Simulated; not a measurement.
```
Lu In O
1.0
    -5.57524   -3.21886    4.91903
     5.57524   -3.21886    4.91903
     0.00000    6.43773    4.91903
Lu In O
1 15 24
Cartesian
  0.0000 0.0000 9.4742
  0.0015 3.2160 4.5650
  2.7844 -1.6093 4.5650
  -2.7859 -1.6067 4.5650
  0.0000 0.0000 12.6675
  -0.0088 3.2272 7.7236
  2.7992 -1.6060 7.7236
  -2.7905 -1.6212 7.7236
  0.0000 0.0000 5.2686
  0.0021 -3.2306 10.1951
  -2.7988 1.6135 10.1951
  2.7968 1.6171 10.1951
  0.0000 0.0000 2.1078
  0.0014 -3.2240 7.0325
  -2.7927 1.6108 7.0325
  2.7914 1.6132 7.0325
  -1.9588 -0.1768 6.1517
  3.6162 -0.1721 6.1390
  0.8196 4.6501 6.1499
  0.8305 1.4350 11.0768
  0.8263 1.7848 6.1517
  0.8275 -1.4368 11.0768
  -1.9571 -3.0456 6.1390
  3.6173 -3.0349 6.1499
  1.1325 -1.6080 6.1517
  -4.4369 -1.6153 6.1499
  -1.6580 0.0018 11.0768
  -1.6590 3.2177 6.1390
  1.9802 0.1814 8.5882
  -3.6060 0.1692 8.6185
  -0.8263 -4.6579 8.6154
  -0.8303 -1.4260 3.6854
  -1.1472 1.6242 8.5882
  4.4470 1.6134 8.6154
  1.6500 -0.0061 3.6854
  1.6565 -3.2075 8.6185
  -0.8330 -1.8056 8.5882
  -0.8198 1.4320 3.6854
  1.9495 3.0383 8.6185
  -3.6207 3.0446 8.6154
```

Computed with an electronic-structure code, DFT PBE, scalar-relativistic, plane waves, PAW.

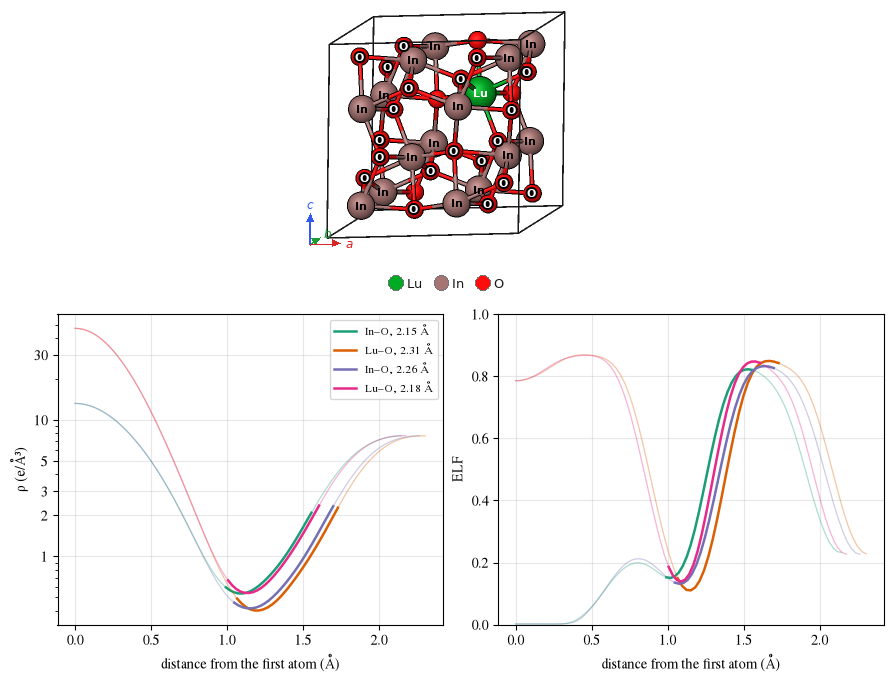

LuIn₁₅O₂₄ (cell with a defect). Valence pseudo-density and ELF along straight lines between neighbouring atoms. Thin, pale parts lie inside the atomic spheres. The structure is drawn too.

In a PAW calculation such maps are meaningful between the atoms, not at the nuclei.

### Compare the contacts.

In–O (2.15 Å): ρ is about 0.54 e/Å³ halfway; the ELF peaks at about 0.80 in the valence shell of O, 0.6 Å from its nucleus, and is about 0.15 at the midpoint: no shared electron pair shows on this line.
Lu–O (2.31 Å): ρ is about 0.41 e/Å³ halfway; the ELF peaks at about 0.85 in the valence shell of O, 0.6 Å from its nucleus, and drops to about 0.10 between the two atoms: no localised pair shows between them.
In–O (2.26 Å): ρ is about 0.42 e/Å³ halfway; the ELF peaks at about 0.85 in the valence shell of O, 0.6 Å from its nucleus, and is about 0.15 at the midpoint; no localised pair shows between them.
Lu–O (2.18 Å): ρ at the midpoint is about 0.55 e/Å³; the ELF peaks at about 0.85 in the valence shell of O, 0.6 Å from its nucleus, and drops to about 0.15 between the two atoms: no shared electron pair shows on this line.

Timing: the PBE relaxation behind this (40 atoms in its input) took 44 s (wall time) on 8 threads of Arm Neoverse V1, with a peak memory of 1.5 GiB. Launch command: `dft run input.yaml --threads 8 --pin off --max-ram 16384MiB --backend cpu --events-out ev --progress --plain --runs-dir out`. The host was shared, and the program was a development build.
